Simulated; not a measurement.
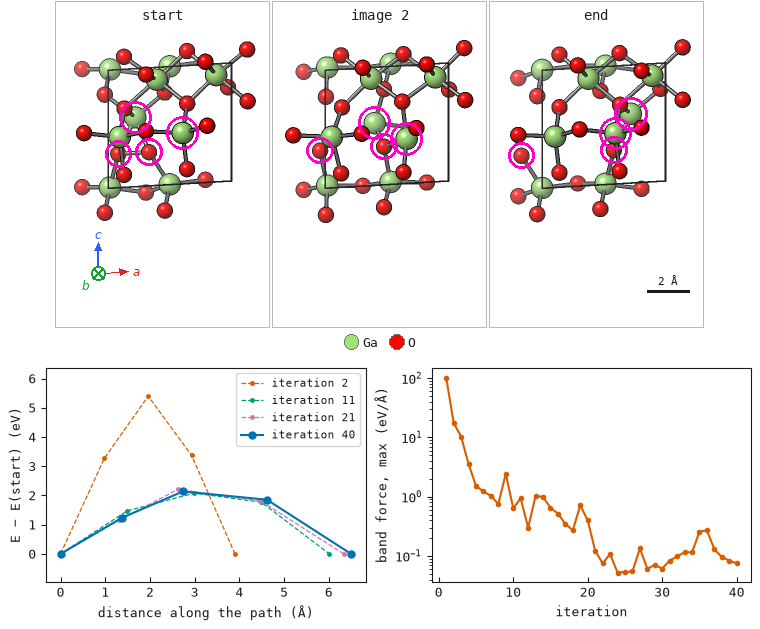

A nudged-elastic-band calculation for a defect cell of composition Ga₇O₁₂ with a Ga vacancy (19 atoms in the cell). Images are numbered from 0 (start) to 4 (end). The plot follows the band through its iterations. The picture is a ball-and-stick view of the simulation cell (origin moved), seen along the b axis. The atoms that move most are ringed. Bonds to atoms that aren't drawn are left out.

All numbers below come from an electronic-structure code, DFT, PAW plane waves, PBE.

Input
```yaml
crystal:
  lattice:
    - [2.5e-07, 6.074778, 6.0e-08]
    - [6.10758094, -1.51869475, -2.0e-08]
    - [1.386122, 0.0, -5.630546]
  atoms:
    - { symbol: Ga, position: [0.04424087, 0.18607181, 0.20270822] }
    - { symbol: Ga, position: [0.45038697, 0.81236755, 0.80029781] }
    - { symbol: Ga, position: [0.33080876, 0.31591983, 0.68328317] }
    - { symbol: Ga, position: [0.17109184, 0.68169586, 0.31098702] }
    - { symbol: O, position: [0.08366944, 0.3292052, 0.89313253] }
    - { symbol: O, position: [0.41603391, 0.66972589, 0.10898033] }
    - { symbol: O, position: [0.08632175, 0.34564595, 0.43630078] }
    - { symbol: O, position: [0.41397516, 0.65207135, 0.56465078] }
    - { symbol: O, position: [0.24934372, 0.98808567, 0.75228588] }
    - { symbol: O, position: [0.25413313, 0.01256779, 0.25629936] }
    - { symbol: Ga, position: [0.54636243, 0.18841631, 0.19920443] }
    - { symbol: Ga, position: [0.95373015, 0.81970705, 0.79226393] }
    - { symbol: Ga, position: [0.83264214, 0.31454729, 0.67911463] }
    - { symbol: O, position: [0.58048857, 0.32510921, 0.89031916] }
    - { symbol: O, position: [0.91946847, 0.67511995, 0.11084705] }
    - { symbol: O, position: [0.59103906, 0.34772776, 0.43433918] }
    - { symbol: O, position: [0.91153033, 0.6532528, 0.56767569] }
    - { symbol: O, position: [0.74684628, 0.98984142, 0.74881224] }
    - { symbol: O, position: [0.74664311, 0.00805183, 0.25532254] }
kpoints:
  mp_grid: { grid: [3, 3, 3] }
magnetization:
  spin_polarized: false
scf:
  occupations: { method: gaussian, width: 0.1 }
hamiltonian:
  pseudopotentials: { kind: paw }
  xc: pbe
basis:
  ecutwfc: 420
neb:
  images: 3
  relax_end_points: true
  climbing: true
  f_tol: 0.05
  max_iterations: 40
  order_check: false
  final_atoms:
    - { symbol: Ga, position: [0.04424087, 0.18607181, 0.20270822] }
    - { symbol: Ga, position: [0.45038697, 0.81236755, 0.80029781] }
    - { symbol: Ga, position: [0.33080876, 0.31591983, 0.68328317] }
    - { symbol: Ga, position: [0.66696456, 0.68101493, 0.31875095] }
    - { symbol: O, position: [0.08366944, 0.3292052, 0.89313253] }
    - { symbol: O, position: [0.41603391, 0.66972589, 0.10898033] }
    - { symbol: O, position: [0.08632175, 0.34564595, 0.43630078] }
    - { symbol: O, position: [0.41397516, 0.65207135, 0.56465078] }
    - { symbol: O, position: [0.24934372, 0.98808567, 0.75228588] }
    - { symbol: O, position: [0.25413313, 0.01256779, 0.25629936] }
    - { symbol: Ga, position: [0.54636243, 0.18841631, 0.19920443] }
    - { symbol: Ga, position: [0.95373015, 0.81970705, 0.79226393] }
    - { symbol: Ga, position: [0.83264214, 0.31454729, 0.67911463] }
    - { symbol: O, position: [0.58048857, 0.32510921, 0.89031916] }
    - { symbol: O, position: [0.91946847, 0.67511995, 0.11084705] }
    - { symbol: O, position: [0.59103906, 0.34772776, 0.43433918] }
    - { symbol: O, position: [0.91153033, 0.6532528, 0.56767569] }
    - { symbol: O, position: [0.74684628, 0.98984142, 0.74881224] }
    - { symbol: O, position: [0.74664311, 0.00805183, 0.25532254] }
```

Run as
```bash
dft run input.yaml --threads 4 --pin off --max-ram 8192MiB --backend cpu --events-out ev --progress --plain --runs-dir out
```

Did the band converge, and can the barrier be trusted?

The result isn't final. The band hadn't converged when the run stopped after 40 iterations. The largest component of the band force went from 100 to 0.075 eV/Å. The barrier read from it is provisional, though the highest image hardly moved in the last two iterations. The first iteration put the highest image at 21.90 eV. The barrier is about 2.14 eV in both directions, with image 2 at the top; the ends have the same energy.

Limits of the set-up: the periodic images lie only 5.8 Å apart, so the values are limited by the cell's size.

The run took 7.8 min on 4 threads of AMD EPYC 9R45 96-Core Processor (Zen 5), on a shared host, peak memory 1.8 GiB.
